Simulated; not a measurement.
## Single-point calculation, with input and output: Ge$_{24}$Si$_{3}$H$_{21}$N (part 1 of 3)

System: Ge$_{24}$Si$_{3}$H$_{21}$N (slab, 49 atoms in the cell).
Method: DFT PBE+D3(BJ), scalar-relativistic, plane waves, PAW, no spin polarisation.

The structure derives from an entry of the Crystallography Open Database. It belongs to a series of runs on one base structure; here: the whole at its places in the relaxed adsorbed structure.

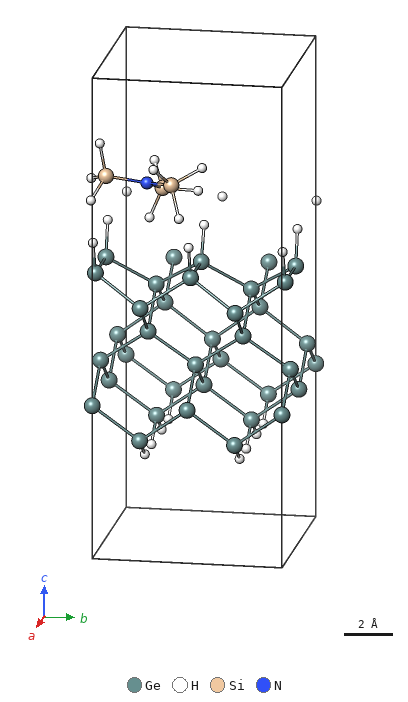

Figure 1. The structure as given in the input (ball-and-stick view of the cell of the calculation, with the vacuum cut short, seen slightly off an axis). An atom can appear more than once, as a periodic image.

## Key numbers

| quantity | value |
| --- | --- |
| outcome | converged |
| electrons treated | 374 |
| free energy | −105708.0655 eV |
| work function, top face | 4.26 eV |
| work function, bottom face | 4.26 eV |
| Fermi energy | −0.472 eV |
| gap on the k-point mesh | 0.94 eV |
| work function (upper face) | 4.26 eV |
| largest force (length of the vector) | 0.514 eV/Å |
| hardware | 8 threads of Arm Neoverse N1, 24 GiB of memory available, shared host |
| wall time | 1.9 min (CPU time 15 min) |
| peak memory | 9.4 GiB |

## The input
```yaml
crystal:
  lattice:
    - [8.0601468066, 0.0, 0.0]
    - [0.0, 8.0601468066, 0.0]
    - [0.0, 0.0, 32.6621764922]
  atoms:
    - { symbol: Ge, position: [0.5, 0.25, 0.2719765449] }
    - { symbol: Ge, position: [0.5, 0.75, 0.2719765449] }
    - { symbol: Ge, position: [0.0, 0.25, 0.2719765449] }
    - { symbol: Ge, position: [0.0, 0.75, 0.2719765449] }
    - { symbol: Ge, position: [0.5, 0.5, 0.3156002795] }
    - { symbol: Ge, position: [0.5, 0.0, 0.3156002795] }
    - { symbol: Ge, position: [0.0, 0.5, 0.3156002795] }
    - { symbol: Ge, position: [0.0, 0.0, 0.3156002795] }
    - { symbol: Ge, position: [0.75, 0.5, 0.359224014] }
    - { symbol: Ge, position: [0.75, 0.0, 0.359224014] }
    - { symbol: Ge, position: [0.25, 0.5, 0.359224014] }
    - { symbol: Ge, position: [0.25, 0.0, 0.359224014] }
    - { symbol: Ge, position: [0.7496985182, 0.7503078922, 0.4003023809] }
    - { symbol: Ge, position: [0.749296914, 0.2499427411, 0.4005313438] }
    - { symbol: Ge, position: [0.2493327369, 0.7502846034, 0.404853655] }
    - { symbol: Ge, position: [0.2493088452, 0.2500261403, 0.4050967205] }
    - { symbol: Ge, position: [-0.0112623991, 0.7511569391, 0.4468633266] }
    - { symbol: Ge, position: [-0.0116630125, 0.2505732276, 0.4471817413] }
    - { symbol: Ge, position: [0.5100002675, 0.7512770242, 0.4466082879] }
    - { symbol: Ge, position: [0.5099835222, 0.2502616609, 0.4471720744] }
    - { symbol: Ge, position: [0.9062576132, 0.000416089, 0.4858183674] }
    - { symbol: Ge, position: [0.9056308955, 0.5015957938, 0.4854207779] }
    - { symbol: Ge, position: [0.5923206465, -7.53209e-05, 0.4857714378] }
    - { symbol: Ge, position: [0.5913793064, 0.5018433032, 0.485302051] }
    - { symbol: H, position: [0.3505368365, 0.2502626066, 0.2427200928] }
    - { symbol: H, position: [0.3506223562, 0.7499110398, 0.2426964477] }
    - { symbol: H, position: [0.8474882069, 0.2502333621, 0.2437482169] }
    - { symbol: H, position: [0.8475840891, 0.7499042671, 0.2437191022] }
    - { symbol: H, position: [0.652951255, 0.2501578231, 0.2438980692] }
    - { symbol: H, position: [0.6530319509, 0.7499827169, 0.2439260108] }
    - { symbol: H, position: [0.1498852311, 0.2502617037, 0.2428517581] }
    - { symbol: H, position: [0.1500433191, 0.7499043892, 0.2429076545] }
    - { symbol: H, position: [0.9734208656, -0.0010366552, 0.5304284238] }
    - { symbol: H, position: [0.9734901959, 0.5031432965, 0.5299694938] }
    - { symbol: H, position: [0.5257819435, -0.0025903138, 0.5304347293] }
    - { symbol: H, position: [0.5227614708, 0.5047820739, 0.5298060499] }
    - { symbol: Si, position: [1.0055564537, 0.0735145596, 0.6225167847] }
    - { symbol: "N", position: [0.9562740677, 0.2810357021, 0.6124087995] }
    - { symbol: Si, position: [0.7599009506, 0.3285628869, 0.5929585663] }
    - { symbol: Si, position: [1.1041834597, 0.4352398468, 0.6212438111] }
    - { symbol: H, position: [0.8617229151, -0.0290236642, 0.6086037133] }
    - { symbol: H, position: [1.158037092, 0.0211703777, 0.5998026957] }
    - { symbol: H, position: [1.0328480235, 0.0458099727, 0.6673036934] }
    - { symbol: H, position: [0.6259451659, 0.2614402878, 0.6200769059] }
    - { symbol: H, position: [0.745521635, 0.5131210627, 0.5903944404] }
    - { symbol: H, position: [0.7356713507, 0.2551213304, 0.5512412755] }
    - { symbol: H, position: [1.1885866701, 0.4907090107, 0.5828231105] }
    - { symbol: H, position: [1.0247361069, 0.5834683338, 0.6405066498] }
    - { symbol: H, position: [1.2317456175, 0.3641239702, 0.6494789287] }
basis:
  ecutwfc: 420
kpoints:
  mp_grid: { grid: [3, 3, 1] }
hamiltonian:
  xc: pbe
  dispersion: d3bj
scf:
  occupations: { method: gaussian, width: 0.1 }
output:
  forces: true
  eigenvalues: true
  write_density: true
  volumetric_format: npy
efield:
  axis: 3
  dipole_correction: true
  ramp_width: 0.04
```

Launched with:
```bash
dft run input.yaml --threads 8 --pin off --max-ram 20480MiB --backend cpu --events-out ev --progress --plain --runs-dir out
```

## Log
```
Engine: dft, aarch64-unknown-linux-gnu
Pseudopotentials: kind: paw
Pseudopotential: Ge, paw, valence charge 14, recommended cutoff 420 eV (normal), Ge.paw
Pseudopotential: H, paw, valence charge 1, recommended cutoff 420 eV (normal), H.paw
Pseudopotential: Si, paw, valence charge 4, recommended cutoff 420 eV (normal), Si.paw
Pseudopotential: N, paw, valence charge 5, recommended cutoff 420 eV (normal), N.paw
Functional definition: PBE
  parameter kappa = 0.804
  parameter beta = 0.06672455060314922
  exchange = pbe_x(kappa = kappa, mu = beta*pi^2/3)
  correlation = pbe_c(beta = beta)
Crystal: 49 atoms, lattice volume = 2121.930 Å³
Basis set: ecut = 420 eV, 41533 PW (Γ), exchange–correlation on 108×108×450 points (8 copies of the dense FFT grid, shifted against one another)
Bands: 236, of which v1, the nominal top of the filled ones, is band 187 counted from 1 (186 counted from 0)
Symmetry: 1 space group operations
Space group: P1 (ITA 1), of the structure as read, at distance tolerance 1.3e-4 Å
k-points: 5 of 9 (time reversal used)
Non-local potential: Ge, projectors of the file, l = 0: 2, l = 1: 2, l = 2: 3, l = 3: 1
Non-local potential: H, projectors of the file, l = 0: 2, l = 1: 1
Non-local potential: Si, projectors of the file, l = 0: 2, l = 1: 2, l = 2: 2
Non-local potential: N, projectors of the file, l = 0: 2, l = 1: 2, l = 2: 1
PAW form: soft (Blöchl's): semilocal exchange-correlation on the pseudo side does not see the compensation charge
PAW one-centre angular grid: Ge, 590 points (default); XC on 64 Gauss nodes
PAW one-centre angular grid: H, 110 points (default); XC on 64 Gauss nodes
PAW one-centre angular grid: Si, 110 points (default); XC on 64 Gauss nodes
PAW one-centre angular grid: N, 110 points (default); XC on 64 Gauss nodes
Initial density: superposition of atomic densities (neutral atoms: chi_scale 0, normalization atom), corrected by the library's trained network
Initial wavefunctions: pseudopotential atomic-orbital guess
Functional: x = pbe(κ = 0.804, μ = 0.2195149727645171), c = pbe(β = 0.06672455060314922)
SCF iter   1: F=—  HF=-105708.097493 eV  |F-HF|=—  |Δ(HF+E_count)|=         —  Δρ=1.29e-3  dr2=1.98e-1  ethr=1.77e-3  p=-0.141 e·Å  D=-1.21e-2 V/Å  ΔV_dip=0.39 eV  dr2_dipole=4.76e-2  V_vac-E_F(+/−)=4.71/4.32 eV  ⟨swp⟩=7.2  Hψ=4759  notcnv=0  defer=55
efield: sawtooth ramp at fractional position 0.9350 (placed from the atoms, in the widest stretch of the axis that holds none; the zero of the levels goes with the place), width 0.0400; the density the first Hamiltonian is built on has a dipole p = -0.141 e·Å; the dipole correction subtracts the counter field D = -1.21e-2 V/Å, which shifts the + side's vacuum level by +0.39 eV against the − side's; the planar-averaged density in the ramp window peaks in size at 4.5e-6 e/Å³
preconditioner: auto → Resta (q_TF=auto, 2.043 Å⁻¹)  ε∞=1.5  [insulator: Δε(μ)=0.961 eV  Ē_g=21.357 eV  σ=0.100 eV  W_gap=1.00  n_scr=304 (ndim 8)  ℏωp=15.6 eV  f_vac=0.613  D(μ)=0.00/eV (n_scr^D=0)  ε∞_Penn≈1.5  vacuum switching on, ρ_ref=3.3e-2 e/Å³]
SCF iter   2: F=—  HF=-105708.162675 eV  |F-HF|=—  |Δ(HF+E_count)|=   6.52e-2  Δρ=1.56e-3  dr2=8.70e-1  ethr=5.29e-5  p=0.237 e·Å  D=2.02e-2 V/Å  ΔV_dip=-0.66 eV  dr2_dipole=2.80e-1  V_vac-E_F(+/−)=3.98/4.64 eV  ⟨swp⟩=3.0  Hψ=2590  notcnv=0  defer=194
SCF iter   3: F=—  HF=-105708.077247 eV  |F-HF|=—  |Δ(HF+E_count)|=   8.54e-2  Δρ=6.97e-4  dr2=1.32e-1  ethr=5.29e-5  p=-0.080 e·Å  D=-6.82e-3 V/Å  ΔV_dip=0.22 eV  dr2_dipole=4.01e-2  V_vac-E_F(+/−)=4.39/4.17 eV  ⟨swp⟩=2.0  Hψ=1376  notcnv=0  defer=149
SCF iter   4: F=—  HF=-105708.064448 eV  |F-HF|=—  |Δ(HF+E_count)|=   1.28e-2  Δρ=2.82e-4  dr2=6.06e-3  ethr=3.53e-5  p=-0.006 e·Å  D=-5.20e-4 V/Å  ΔV_dip=0.02 eV  dr2_dipole=6.09e-4  V_vac-E_F(+/−)=4.31/4.29 eV  ⟨swp⟩=1.8  Hψ=1146  notcnv=0  defer=140
SCF iter   5: F=—  HF=-105708.065050 eV  |F-HF|=—  |Δ(HF+E_count)|=   6.02e-4  Δρ=1.57e-4  dr2=1.45e-3  ethr=1.62e-6  p=0.002 e·Å  D=1.36e-4 V/Å  ΔV_dip=-0.00 eV  dr2_dipole=2.10e-5  V_vac-E_F(+/−)=4.25/4.26 eV  ⟨swp⟩=2.0  Hψ=1481  notcnv=0  defer=153
SCF iter   6: F=—  HF=-105708.065165 eV  |F-HF|=—  |Δ(HF+E_count)|=   1.15e-4  Δρ=6.96e-5  dr2=1.33e-4  ethr=3.88e-7  p=0.003 e·Å  D=2.79e-4 V/Å  ΔV_dip=-0.01 eV  dr2_dipole=9.12e-7  V_vac-E_F(+/−)=4.26/4.27 eV  ⟨swp⟩=2.0  Hψ=1183  notcnv=0  defer=153
SCF iter   7: F=—  HF=-105708.065243 eV  |F-HF|=—  |Δ(HF+E_count)|=   7.72e-5  Δρ=2.53e-5  dr2=1.37e-5  ethr=3.56e-8  p=0.001 e·Å  D=1.17e-4 V/Å  ΔV_dip=-0.00 eV  dr2_dipole=3.65e-8  V_vac-E_F(+/−)=4.26/4.26 eV  ⟨swp⟩=2.0  Hψ=1298  notcnv=0  defer=153
SCF iter   8: F=—  HF=-105708.065538 eV  |F-HF|=—  |Δ(HF+E_count)|=   2.95e-4  Δρ=9.84e-6  dr2=1.67e-6  ethr=3.66e-9  p=0.001 e·Å  D=6.50e-5 V/Å  ΔV_dip=-0.00 eV  dr2_dipole=5.12e-10  V_vac-E_F(+/−)=4.26/4.26 eV  ⟨swp⟩=2.0  Hψ=1298  notcnv=0  defer=153
SCF iter   9: F=—  HF=-105708.065540 eV  |F-HF|=—  |Δ(HF+E_count)|=   2.11e-6  Δρ=2.90e-6  dr2=2.45e-7  ethr=4.48e-10  p=0.001 e·Å  D=4.86e-5 V/Å  ΔV_dip=-0.00 eV  dr2_dipole=2.80e-11  V_vac-E_F(+/−)=4.26/4.26 eV  ⟨swp⟩=2.0  Hψ=1790  notcnv=0  defer=153
SCF iter  10: F=-105708.065540 eV  HF=-105708.065540 eV  |F-HF|=4.62e-8  |Δ(HF+E_count)|=   2.00e-7  Δρ=1.32e-6  dr2=4.35e-8  ethr=2.67e-11  p=0.001 e·Å  D=4.53e-5 V/Å  ΔV_dip=-0.00 eV  dr2_dipole=2.58e-10  V_vac-E_F(+/−)=4.26/4.26 eV  ⟨swp⟩=15.2  Hψ=6184  notcnv=0
SCF 1 converged in 10 iterations: F = -105708.065540 eV  dr2 = 4.35e-8
  greatest PAW one-centre occupation: 0.998 electrons in one spin orbital (limit 2), on the Ge atom at site 1 (counted from 0), in its partial waves of l = 2
```

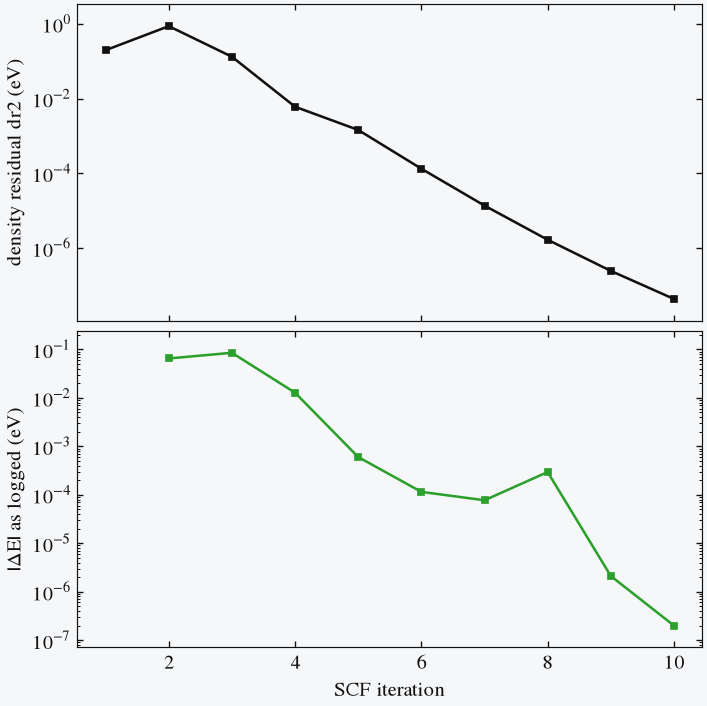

Figure 2. Convergence of the self-consistent field: density residual dr2 and size of the energy change against the SCF iteration. The residual comes down, with one marked jump up, by a factor of about 4, at step 2.

```
SCF converged after 10 iterations
Free energy (F): -105708.065540 eV
Harris-Foulkes:  -105708.065540 eV  (|F-HF|=4.62e-8)
Internal energy: -105708.065540 eV  (E = F + TS)
E sigma→0 (E₀):  -105708.065540 eV
Fermi energy:    -0.472328 eV
Dipole field:    D = 0.000052 V/Å  (p = 0.000610 e·Å, saw-weighted, corrected)
Work function:   Φ+ = 4.2602 eV   Φ− = 4.2619 eV
Levels:          The Fermi level and band energies are counted from a zero that moves with the ramp; work functions are not
--- Per-component energies (eV) ---
  E_band       = -6808.636580
  E_kinetic    = 3207.637927
  E_local      = -554636.779258  (includes V_loc(G=0)·N_el)
  E_nonlocal   = 10206.917849
  E_hartree    = 271990.347513
  E_xc         = -2220.205506
  E_vxc        = -1999.779996  (∫ρ·V_xc dr)
  E_paw        = -50163.111528  (= ΣΔE_a)
  E_vpaw       = -7567.361298  (= ΣTr[D̂ρ^β])
  E_aug_tail   = -0.019274  (compensation charges beyond the density's cutoff)
  E_efield     = 0.000000  (sawtooth field / dipole correction)
  E_vefield    = 0.038015  (∫n·V_field dr)
  E_ewald      = 215913.660983
  E_disp       = -6.514247  (pairwise vdW)
  E_smearing   = -0.000000  (= −TS)
  E_closure    = 0.000000  (closes the sum)
  Σ components = -105708.065540   (vs F -105708.065540, Δ=0.00e0)
--- Forces (eV/Å), atoms counted from 1 ---
  atom   1  Ge    -0.12742388    -0.00035948     0.23181726
  atom   2  Ge    -0.12451637    -0.00016231     0.23619672
  atom   3  Ge     0.12965277    -0.00049628     0.23041933
  atom   4  Ge     0.12850706     0.00008739     0.23749035
  atom   5  Ge     0.10229408    -0.00347664    -0.17658324
  atom   6  Ge     0.10327713     0.01071385    -0.17770577
  atom   7  Ge    -0.10549101    -0.00848610    -0.17734835
  atom   8  Ge    -0.10668510     0.01507266    -0.17979021
  atom   9  Ge    -0.00258113    -0.00905586    -0.48350065
  atom  10  Ge    -0.00106375     0.02460469    -0.51338663
  atom  11  Ge    -0.00998147    -0.00422669     0.40788280
  atom  12  Ge    -0.01596223     0.01710515     0.39301520
  atom  13  Ge    -0.00110607    -0.00301235     0.00052995
  atom  14  Ge    -0.00131787     0.00293450     0.00047826
  atom  15  Ge    -0.00049518    -0.00168313     0.00022079
  atom  16  Ge    -0.00029032     0.00141437     0.00023013
  atom  17  Ge     0.00391450     0.00188986    -0.00066542
  atom  18  Ge     0.00433876    -0.00187931     0.00010228
  atom  19  Ge     0.00353481     0.00115148     0.00115398
  atom  20  Ge     0.00399417    -0.00099105     0.00046652
  atom  21  Ge    -0.00052030     0.00001532    -0.01186567
  atom  22  Ge    -0.00401202    -0.00044834    -0.01529994
  atom  23  Ge    -0.00227953    -0.00059822     0.01156403
  atom  24  Ge    -0.00039290    -0.00073846     0.01319899
  atom  25  H     -0.00026768    -0.00036489     0.00029875
  atom  26  H     -0.00031500     0.00035417     0.00037608
  atom  27  H      0.00025557    -0.00023255    -0.00007568
  atom  28  H      0.00020088     0.00017427    -0.00005216
  atom  29  H      0.00026562    -0.00026025     0.00011821
  atom  30  H      0.00023939     0.00024178     0.00006993
  atom  31  H     -0.00022969    -0.00026173    -0.00024501
  atom  32  H     -0.00025195     0.00019560    -0.00035107
  atom  33  H     -0.00374272    -0.00040344    -0.00667644
  atom  34  H     -0.00271331     0.00076620    -0.00226491
  atom  35  H     -0.00234304    -0.00002454     0.00151785
  atom  36  H     -0.00198550    -0.00118391     0.00219387
  atom  37  Si    -0.01783067     0.01235523    -0.01358370
  atom  38  N     -0.03159660    -0.01133822    -0.01151143
  atom  39  Si     0.01476578    -0.02178876     0.00391476
  atom  40  Si    -0.00960762     0.00819867    -0.00894747
  atom  41  H      0.00018251    -0.00698958     0.00065682
  atom  42  H     -0.00937998     0.00776574     0.02740466
  atom  43  H      0.01926881     0.00426066    -0.03006903
  atom  44  H      0.02743011     0.00571580    -0.01473455
  atom  45  H      0.00850323    -0.03542323     0.00586938
  atom  46  H      0.00718527     0.01847366     0.02606323
  atom  47  H      0.01501779    -0.01542362    -0.00088564
  atom  48  H      0.00631728    -0.00309258     0.00056100
  atom  49  H      0.00521027    -0.00108026    -0.00837566
  max |Σ_I F_I| component: 1.07e-4 eV/Å
--- Band table (eV; the first three rows and the last of 5) ---
```
